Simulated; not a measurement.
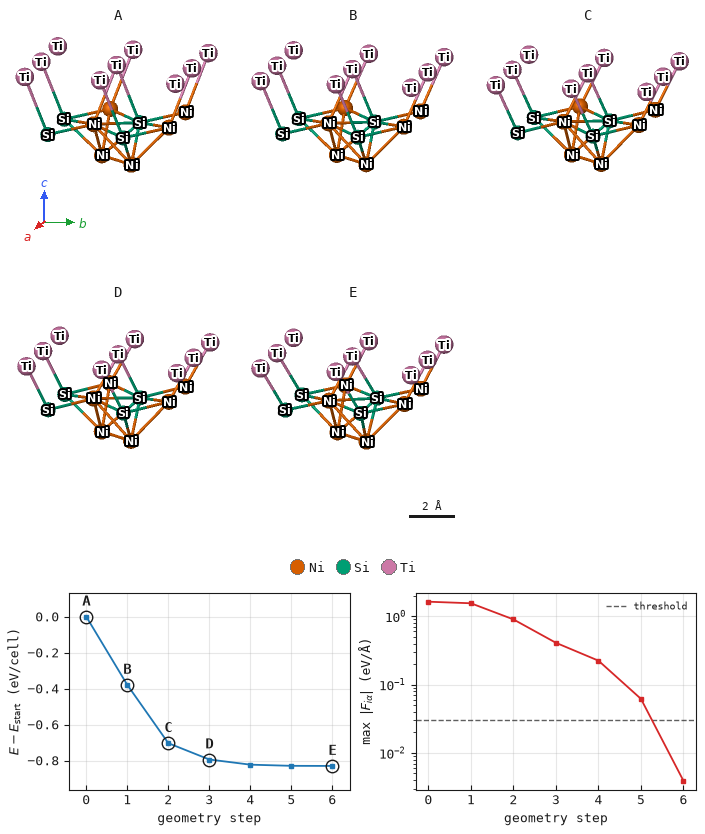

Frames of a constrained relaxation of a slab of composition TiSi3Ni9 (cut from the Pm-3m phase), marked on the history of the run. Style: ball-and-stick. Shown: the atoms within 5.0 Å of the atom that moves most (axes of the 2 × 2 repeat of the cell, outlined in the plane, without the vacuum), slightly off an axis.

Case: Ti put at a bridge Ni-Si site. The slab is the (1 0 0) face of SiNi3 with Ti on it. 6 atoms are held fixed.

Level of theory: DFT PBEsol, scalar-relativistic, plane waves, PAW.

Input file:
```yaml
crystal:
  lattice:
    - [3.4612457561, 0.0, 0.0]
    - [0.0, 3.4612457561, 0.0]
    - [0.0, 0.0, 27.6531143902]
  atoms:
    - { symbol: Ni, position: [0.0, 0.5, 0.3073794829] }
    - { symbol: Ni, position: [0.5, 0.0, 0.3073794829] }
    - { symbol: Si, position: [0.0, 0.0, 0.3699627729] }
    - { symbol: Ni, position: [0.5, 0.5, 0.3699627729] }
    - { symbol: Ni, position: [0.0, 0.5, 0.4325460629] }
    - { symbol: Ni, position: [0.5, 0.0, 0.4325460629] }
    - { symbol: Si, position: [0.0, 0.0, 0.4930659278] }
    - { symbol: Ni, position: [0.5, 0.5, 0.4962102285] }
    - { symbol: Ni, position: [0.0, 0.5, 0.5583273479] }
    - { symbol: Ni, position: [0.5, 0.0, 0.5583273479] }
    - { symbol: Si, position: [0.0, 0.0, 0.6154367951] }
    - { symbol: Ni, position: [0.5, 0.5, 0.6225578125] }
    - { symbol: Ti, position: [0.25, 0.75, 0.7158565261], spin: 2.0 }
basis:
  ecutwfc: 420
kpoints:
  mp_grid: { grid: [8, 8, 1] }
hamiltonian:
  xc: pbesol
scf:
  occupations: { method: gaussian, width: 0.1 }
output:
  forces: true
  eigenvalues: true
  populations: true
  write_density: true
  write_potential: true
  elf: true
  volumetric_format: npy
magnetization:
  spin_polarized: true
relax:
  adjacent_minimum: "off"
  f_tol: 0.03
  max_steps: 70
  constraints: [{ sites: [0, 1, 2, 3, 4, 5] }]
efield:
  axis: 3
  dipole_correction: true
  ramp_width: 0.04
```

Launched with:
```bash
dft run input.yaml --threads 4 --pin off --max-ram 10240MiB --backend cpu --events-out ev --progress --plain --runs-dir out
```

What happens along the run?

Ti13 moves most: 0.67 Å along the normal (−c). By element the largest moves are Ti 0.67 Å, Si 0.15 Å, Ni 0.03 Å. The cell doesn't change. Near-neighbour distances that change, for instance: Ni12–Ti13 2.856 → 2.258 Å, Si11–Ti13 3.035 → 2.451 Å, Si11–Ni12 2.455 → 2.332 Å, Si11–Ni12 (another image) 2.455 → 2.575 Å. After 6 geometry steps the energy has fallen by 0.830 eV per cell of the calculation. The largest force component left free by the constraints goes from 1.6 to 0.0039 eV/Å. From step 0 to 1: Ti13 moves most (0.19 Å), energy −0.379 eV per cell of the calculation. From step 1 to 2: Ti13 moves most (0.20 Å), energy −0.324 eV per cell of the calculation. From step 2 to 3: Ti13 moves most (0.19 Å), energy −90.9 meV per cell of the calculation. From step 3 to 6: Si11 moves most (0.12 Å), energy −35.8 meV per cell of the calculation.

| step | E − E(0), meV/atom | largest force component, eV/Å |
| --- | --- | --- |
| 0 | 0.00 | 1.6364 |
| 1 | -29.18 | 1.5525 |
| 2 | -54.11 | 0.9012 |
| 3 | -61.10 | 0.4094 |
| 4 | -63.31 | 0.2242 |
| 5 | -63.81 | 0.0618 |
| 6 | -63.86 | 0.0039 |

Limits of the set-up: the periodic images lie only 3.5 Å apart, so the values are limited by the cell's size.

The PBEsol relaxation behind this (13 atoms in its input) took 11 min (wall time) on 4 threads of Arm Neoverse V2, with a peak memory of 1.8 GiB. The host was shared with other jobs. The program was a development build.
